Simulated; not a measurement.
Sn: several calculations on one system

Part 1: Relaxation

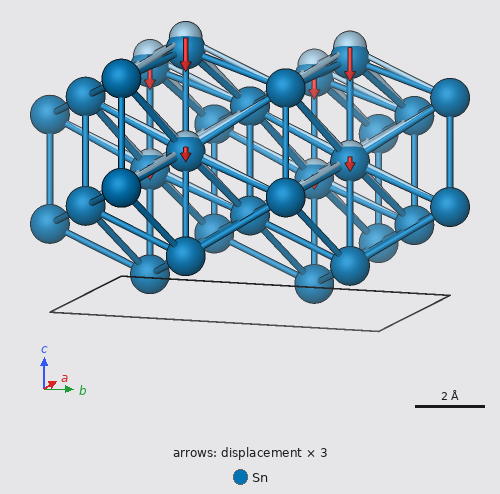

This is a constrained relaxation of a slab of composition Sn (cut from the I4/mmm phase). The starting structure is drawn faded, the final one solid; red arrows show the displacements, magnified 3 times.

Style: ball-and-stick. Shown: the 2 × 2 repeat of the cell, outlined in the plane, without the vacuum, from a free direction.

Case: clean slab, lower half held. The slab is the (1 0 0) face of Sn. 2 atoms are held fixed.

Theory: DFT PBEsol, scalar-relativistic, plane waves, PAW.

Input file:
```yaml
crystal:
  lattice:
    - [3.2346532658, 0.0, 0.0]
    - [0.0, 5.0677589074, 0.0]
    - [0.0, 0.0, 23.4693065316]
  atoms:
    - { symbol: Sn, position: [0.5, 0.5, 0.3621751665] }
    - { symbol: Sn, position: [0.0, 0.0, 0.4310875832] }
    - { symbol: Sn, position: [0.5, 0.5, 0.5] }
    - { symbol: Sn, position: [0.0, 0.0, 0.5689124168] }
    - { symbol: Sn, position: [0.5, 0.5, 0.6378248335] }
basis:
  ecutwfc: 420
kpoints:
  mp_grid: { grid: [9, 6, 1] }
hamiltonian:
  xc: pbesol
scf:
  occupations: { method: gaussian, width: 0.1 }
output:
  forces: true
  eigenvalues: true
relax:
  adjacent_minimum: "off"
  f_tol: 0.03
  max_steps: 70
  constraints: [{ sites: [0, 1] }]
efield:
  axis: 3
  dipole_correction: true
  ramp_width: 0.04
```

Run as
```bash
dft run input.yaml --threads 2 --pin off --max-ram 5120MiB --backend cpu --events-out ev --progress --plain --runs-dir out
```

Describe the change and its energy.

Answer. After 3 geometry steps the energy has fallen by 0.109 eV per cell of the calculation. The largest force component left free by the constraints goes from 0.58 to 0.0044 eV/Å. Sn5 moves most: 0.34 Å along the normal (−c). The lattice vectors keep their values. Near-neighbour distances that change, for instance: Sn3–Sn5 3.235 → 3.047 Å, Sn1–Sn3 3.235 → 3.080 Å, Sn4–Sn5 3.414 → 3.265 Å, Sn3–Sn4 3.414 → 3.490 Å.

Part 2: Relaxation

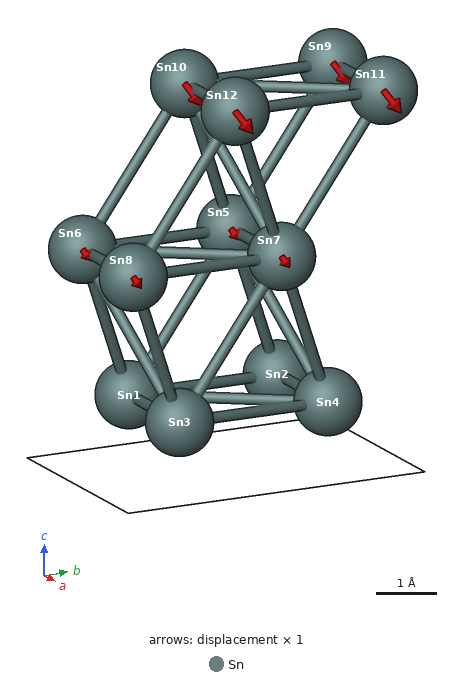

A constrained relaxation of a slab of composition Sn (cut from the I4/mmm phase). The starting structure is drawn; red arrows show the displacements, at their true length.

Style: ball-and-stick. Shown: the cell of the calculation, outlined in the plane, without the vacuum, slightly off an axis.

Case: clean slab, lower planes held. The slab is the (1 0 1) face of Sn. 4 atoms are held fixed.

Level of theory: DFT PBE+D3(BJ), scalar-relativistic, plane waves, PAW. (plane-wave cutoff 420 eV; k-point mesh 3 × 3 × 1; occupations gaussian; smearing width 0.1 eV; no spin polarisation; dipole correction; atoms relaxed in a fixed cell; force threshold 0.03 eV/Å; at most 70 steps)

### What happened in the run?

The largest moves, 0.52 Å, are those of Sn9, Sn10, Sn11 and Sn12. Sn10 goes at 38° to the normal (−c side). The lattice vectors keep their values. Some distances before and after: Sn5–Sn10 3.418 → 3.194 Å, Sn1–Sn6 3.418 → 3.200 Å, Sn1–Sn5 3.257 → 3.172 Å, Sn5–Sn9 3.257 → 3.188 Å. After 4 accepted moves (5 points after the start) the energy has fallen by 0.204 eV per cell of the calculation. The largest force component goes from 0.14 to 0.011 eV/Å. 1 step only repeated the SCF at the same geometry.

Part 3: Scan

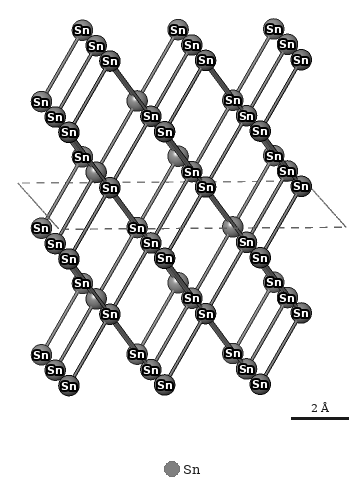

Energy scan for crystalline Sn (I4/mmm), in which the crystal is pulled apart rigidly along the normal of the (−1 1 0) plane of the conventional cell, at a cut between a plane of Sn below and one of Sn above, 2.29 Å apart. One cut stands in each cell, which starts 9.1 Å high; nothing is relaxed, and the dashed outline marks the cut. The picture shows the perfect crystal around the cut (dashed). Style: ball-and-stick. Shown: the layers on both sides of the cut, from the side, nearly along the cut plane.

Theory: DFT PBEsol, scalar-relativistic, plane waves, PAW. (plane-wave cutoff 420 eV; k-point mesh 17 × 17 × 7; occupations gaussian; smearing width 0.15 eV; no spin polarisation). Energies (free energies at the smearing named) are counted from the relaxed crystal.

The input:
```yaml
crystal:
  lattice:
    - [-1.6173266329, -1.6173266329, -2.5338794537]
    - [-1.6173266329, -1.6173266329, 2.5338794537]
    - [-6.4693065316, 6.4693065316, 0.0]
  atoms:
    - { symbol: Sn, position: [0.5, 0.5, 0.25] }
    - { symbol: Sn, position: [0.0, 0.0, 0.0] }
    - { symbol: Sn, position: [0.5, 0.5, 0.75] }
    - { symbol: Sn, position: [0.0, 0.0, 0.5] }
basis:
  ecutwfc: 420
kpoints:
  mp_grid: { grid: [17, 17, 7] }
hamiltonian:
  xc: pbesol
scf:
  occupations: { method: gaussian, width: 0.15 }
output:
  forces: true
  stress: true
  eigenvalues: true
```

Command:
```bash
dft run input.yaml --threads 2 --pin off --max-ram 5120MiB --backend cpu --events-out ev --progress --plain --runs-dir out
```

**What energies does the calculation give (the opening: −0.30, −0.15, 0.00, 0.25, 0.50, 0.75, 1.00, 1.50, 2.00, 3.00, 4.50, 6.00 Å)?**

```
opening (Å)  ΔE per area (J/m²)
      −0.30               0.127
      −0.15               0.030
       0.00               0.000
       0.25               0.048
       0.50               0.164
       0.75               0.307
       1.00               0.445
       1.50               0.663
       2.00               0.805
       3.00               0.929
       4.50               0.960
       6.00               0.963
```

At the widest opening, 6.00 Å, the energy has risen by 0.963 J/m², where the curve has levelled off: this is the ideal work of separation, the sum of the two unrelaxed surface energies of a slab 9.1 Å thick. The steepest rise lies between 0.50 Å and 0.75 Å, with a mean traction of about 5.7 GPa. Pressing the cut together by 0.30 Å costs 0.127 J/m².

The computed profile:

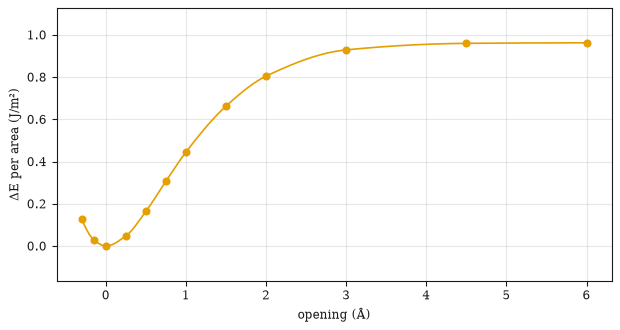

Part 4: Scan

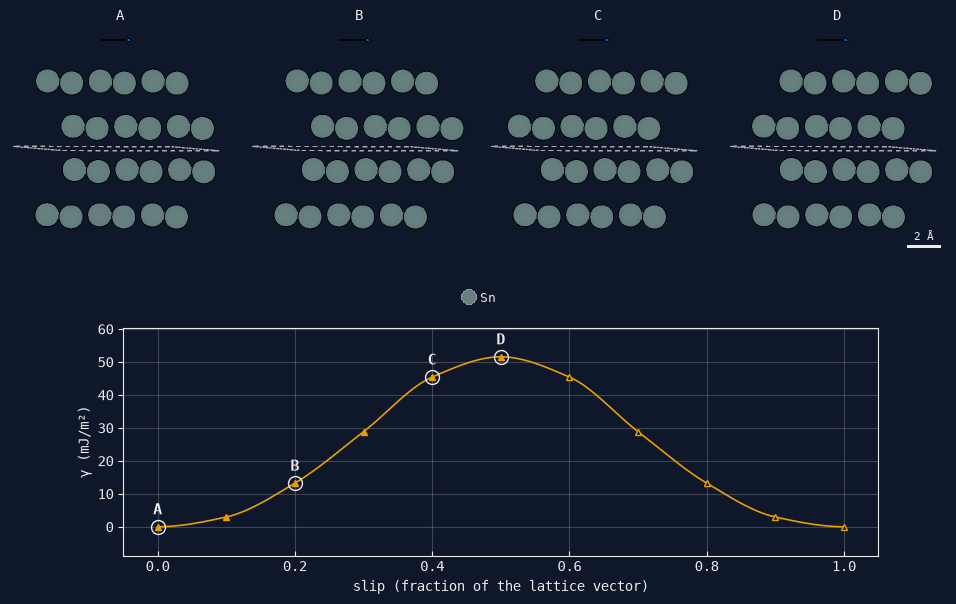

A scan of solid Sn (I4/mmm): the crystal above a cut along the (0 1 1) plane of the conventional cell (between a plane of Sn below and one of Sn above, 2.73 Å apart) is slid rigidly by fractions of an in-plane lattice vector 3.23 Å long (a generalised stacking fault). One cut stands in each cell, which starts 10.9 Å high; nothing is relaxed, and the dashed outline marks the cut, the arrow on top the direction of slip. The lettered frames are marked on the plot. Hollow markers are points alike by symmetry, not computed again. A spheres-only model of the layers on both sides of the cut, seen from the side, nearly along the cut plane.

Level of theory: DFT PBEsol, scalar-relativistic, plane waves, PAW. (plane-wave cutoff 420 eV; k-point mesh 20 × 21 × 6; occupations gaussian; smearing width 0.15 eV; no spin polarisation). Energies (free energies at the smearing named) are counted from the relaxed crystal.

### Read off the main features of the energy profile.

The curve starts and ends at zero, since a full lattice vector restores the crystal. Its highest computed point is 51.6 mJ/m² at slip 0.50, which the unstable stacking-fault energy of this rigid path equals or slightly exceeds. No local minimum shows among the points, so there is no metastable fault on this line. The path is symmetric about half-way. Relaxation across the fault would lower the values.

Wall times, where recorded: PBEsol single point (18 runs, 4 atoms), 8.9 to 50 s each on 2 threads of AMD EPYC 9R45 (Zen 5); PBEsol relaxation (5 atoms), 66 s on 2 threads of Arm Neoverse V2. The times give a sense of scale, and aren't a controlled comparison. The hosts were shared, and the program was a development build.
